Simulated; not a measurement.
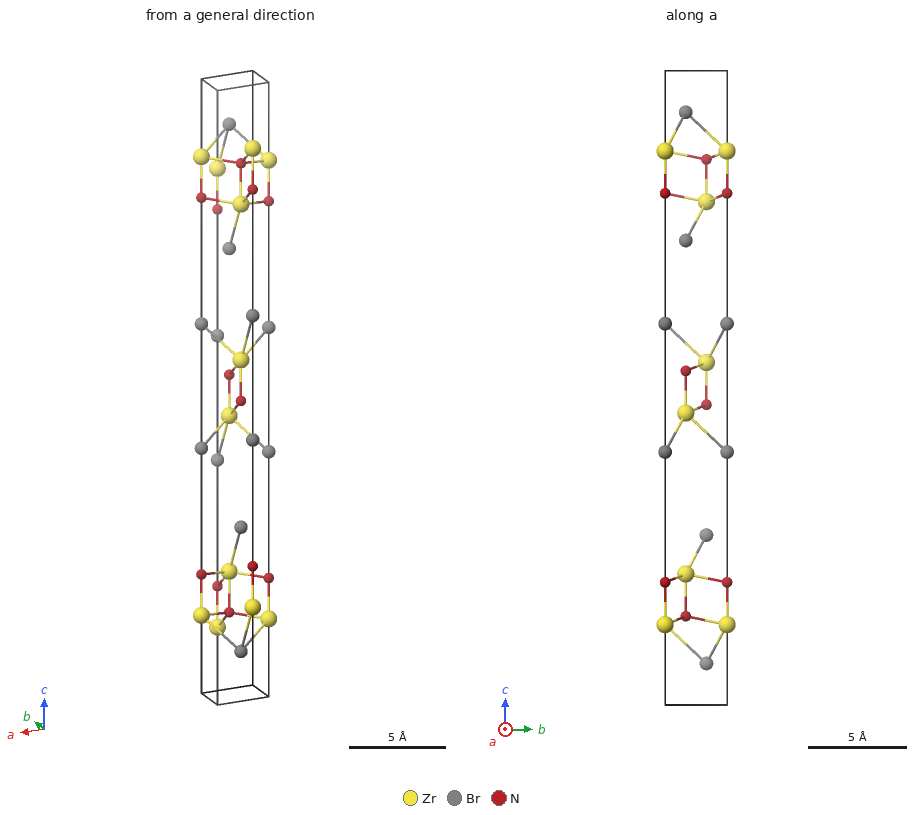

We look at a ball-and-stick model of the crystal from a general direction and along the a axis. The frame is the conventional unit cell; atoms at its boundary are shown with their periodic copies.

Bond cut-offs: Br–Zr up to 3.66 Å, N–Zr up to 2.72 Å (cut-off distances).

Question: Determine the stoichiometry.

Answer: ZrBrN. The cell holds 6 Zr, 6 Br, 6 N, counting shared atoms by their share.

Question: What does the coordination shell of N look like?

Answer: Each N has four Zr in a distorted tetrahedral arrangement at about 2.2 Å.

Question: Is the bonded network molecular, chain-like, layered or three-dimensional?

Answer: The contacts within bonding distance build ZrBrN layers parallel to (001).

The structure was taken from a structure listed in the Materials Project. Atoms and cell were optimised with DFT PBE, scalar-relativistic, plane waves, PAW.

Timing: the PBE cell relaxation behind this (6 atoms in its input) took 2.1 min of wall time on one thread of Arm Neoverse V2, with a peak memory of 0.76 GiB. The host was shared with other jobs. The program was a development build.
